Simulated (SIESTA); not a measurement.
# A series of single points on SiO2

System: SiO2 (P6₃22, 12 atoms in the cell).
Method: Kohn-Sham DFT of a periodic cell, PBEsol, PseudoDojo 0.4 standard, converted to PSML, no spin polarisation (SIESTA 5.4.2).

The 7 runs differ only in the geometry, by an even scaling of the cell at fixed fractional positions. The structure derives from a Materials Project entry.

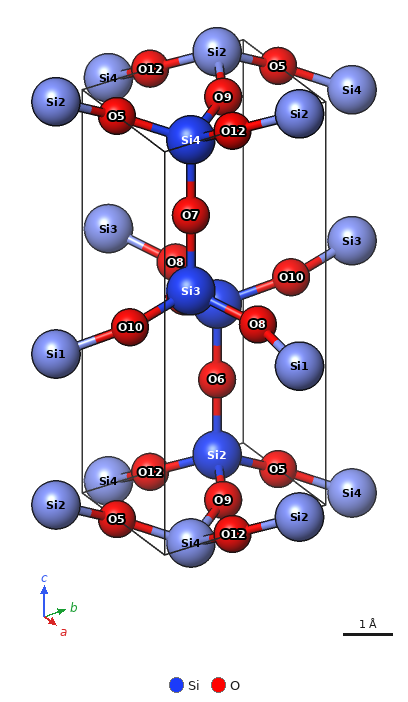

Figure 1. The structure of run 4 (ball-and-stick view of the cell of the calculation, seen slightly off an axis; neighbours outside the cell are drawn fainter; atoms are numbered from 1 in the order of the input). An atom can appear more than once, as a periodic image.

**Input of run 4**
```
SystemName                      SiO2
SystemLabel                     SiO2
NumberOfSpecies                 2
NumberOfAtoms                   12
%block ChemicalSpeciesLabel
  1  14 Si
  2   8 O
%endblock ChemicalSpeciesLabel

LatticeConstant                 1.0 Ang
%block LatticeVectors
     5.0690738885     0.0000000000     0.0000000000
    -2.5345369442     4.3899467611     0.0000000000
     0.0000000000     0.0000000000     8.5584885400
%endblock LatticeVectors
AtomicCoordinatesFormat         Fractional
%block AtomicCoordinatesAndAtomicSpecies
     0.3333333333     0.6666666667     0.4371258000  1  Si
     0.3333333333     0.6666666667     0.0628742000  1  Si
     0.6666666667     0.3333333333     0.5628742000  1  Si
     0.6666666667     0.3333333333     0.9371258000  1  Si
     0.4212587450     0.0000000000     0.0000000000  2  O
     0.3333333333     0.6666666667     0.2500000000  2  O
     0.6666666667     0.3333333333     0.7500000000  2  O
     0.0000000000     0.5787412550     0.5000000000  2  O
     0.5787412550     0.5787412550     0.0000000000  2  O
     0.5787412550     0.0000000000     0.5000000000  2  O
     0.4212587450     0.4212587450     0.5000000000  2  O
     0.0000000000     0.4212587450     0.0000000000  2  O
%endblock AtomicCoordinatesAndAtomicSpecies

%block kgrid.MonkhorstPack
    4   0   0  0.0
    0   4   0  0.0
    0   0   2  0.0
%endblock kgrid.MonkhorstPack
XC.Functional                   GGA
XC.Authors                      PBEsol
PAO.BasisSize                   DZP
PAO.EnergyShift                 0.003 Ry
Mesh.Cutoff                     800 Ry
OccupationFunction              FD
ElectronicTemperature           0.05 eV
MaxSCFIterations                120
SCF.MustConverge                false
SCF.Mixer.Method                Pulay
SCF.Mixer.Weight                0.25
SCF.Mixer.History               8
SCF.DM.Tolerance                5.0e-05
SCF.H.Tolerance                 1.0e-03 eV
WriteForces                     true
Charge.Mulliken                 end
```

Command:
```bash
siesta SiO2.fdf > SiO2.out 2>&1
```

Run 5 differs from it as follows:
```diff
-     5.0690738885     0.0000000000     0.0000000000
-    -2.5345369442     4.3899467611     0.0000000000
-     0.0000000000     0.0000000000     8.5584885400
+     5.1026448926     0.0000000000     0.0000000000
+    -2.5513224463     4.4190201035     0.0000000000
+     0.0000000000     0.0000000000     8.6151689239
```

**Results, with one run withheld**

| run | volume per atom (Å³) | free energy per atom, from the lowest run given (meV) | pressure (GPa) | gap on the mesh (eV) |
| --- | --- | --- | --- | --- |
| 1 | 14.919 | 64.23 | 15.65 | 6.97 |
| 2 | 15.236 | 37.36 | 11.55 | 6.84 |
| 3 | 15.554 | 18.22 | 7.85 | 6.69 |
| 4 | 15.871 | 6.04 | 4.51 | 6.52 |
| 5 | 16.188 | ? | ? | ? |
| 6 | 16.506 | 0.00 | −1.27 | 6.13 |
| 7 | 16.823 | 5.05 | −3.78 | 5.92 |

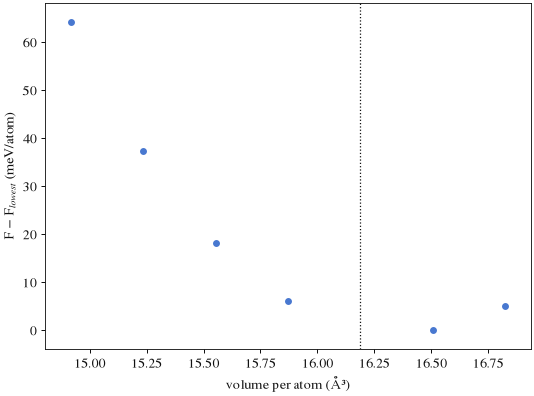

Figure 2. Free energy per atom of the runs given; the dotted line marks run 5.

What should run 5 give?

A cubic polynomial in V^(−2/3) (the Birch–Murnaghan form), fitted to the 6 runs given, misses them by at most 0.03 meV per atom. With x = V^(−2/3) − 0.15885 Å⁻², it reads F = 8.3537 + 4911.2 x + 6.7456e+05 x² + 1.4703e+05 x³ (meV per atom). At run 5 it gives 0.17 meV per atom, and the run itself gives 0.17. The slope of the fit gives a pressure −dF/dV of 1.48 GPa there, and the run prints 1.48 GPa. The fit has its minimum at 16.355 Å³ per atom, where V d²F/dV² gives 141 GPa. Cell shape and fractional positions are held, so this is the stiffness under even scaling; the relaxed bulk modulus wasn't computed. The gap on the mesh goes, without turning, from 6.97 eV in run 1 to 5.92 eV in run 7; run 5 has 6.33 eV. These are gaps of this functional on this mesh, which can miss the band edges; they aren't the measured gap.

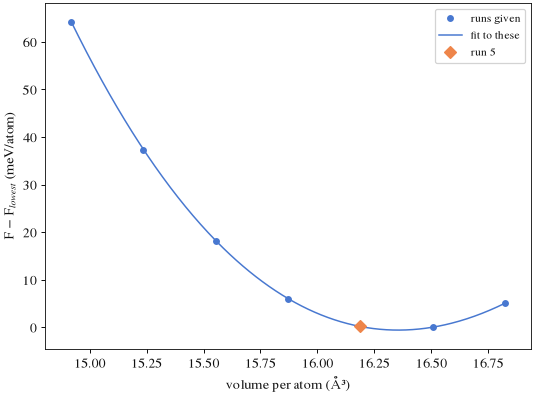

Figure 3. The fit and the withheld run.

**Some lines of the output (run 5)**
```
[...]
outcell: Cell volume (Ang**3)        :    194.2608
stepf: Fermi-Dirac step function
siesta: Etot    =     -4047.148920
siesta: FreeEng =     -4047.148920
        iscf     Eharris(eV)        E_KS(eV)     FreeEng(eV)     dDmax    Ef(eV) dHmax(eV)
siesta: E_KS(eV) =            -4060.2447
siesta: E_KS - E_eggbox =     -4060.2447
siesta: Etot    =     -4060.244734
siesta: FreeEng =     -4060.244734
siesta:         Fermi =      -5.739646
siesta: Cell volume =        194.260776 Ang**3
    Orbital volume contribution        =           6.773980 eV
```

Notes: Points of doubt noted for this run: mulliken charges of long orbitals. With a small basis of atomic orbitals these values can differ much from converged plane-wave results.

Time and hardware: 7 timed runs behind this (PBEsol single point; inputs of 12 atoms) took 6.3 to 8.6 min of wall time each (median 6.9 min), on one thread of Intel Xeon at 2.5 GHz (Skylake/Cascade Lake). Launch command of the longest: `siesta < SiO2.fdf > SiO2.out 2>&1`. The hosts were shared, so the times are rough.
